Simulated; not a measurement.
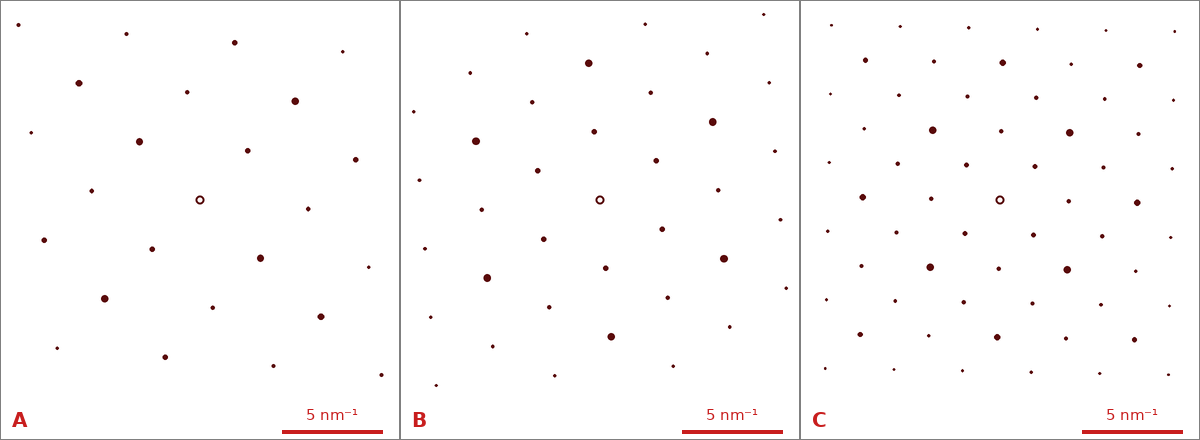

Computed electron diffraction patterns, 200 kV, single scattering only, B = 0.5 Å².

All three come from W₃N₄, space group Pm-3m (No. 221), a = 4.122 Å. Structure: the input geometry of an electronic-structure calculation (not necessarily at equilibrium).

**Assign the zone axes [001], [111], [211] to A, B and C.**

A is [211]: rectangular net of 0 -1 1 at d = 2.91 Å and -1 1 1 at d = 2.38 Å, at 90.0°. B is [111]: hexagonal net of -1 1 0 at d = 2.91 Å and -1 0 1 at d = 2.91 Å, at 60.0°. C is [001]: square net of 1 0 0 at d = 4.12 Å and 0 1 0 at d = 4.12 Å, at 90.0°.

Run time: the run behind this (7 atoms in its input) took 6 s (wall time) on 2 threads (processor not recorded). The program was a development build.
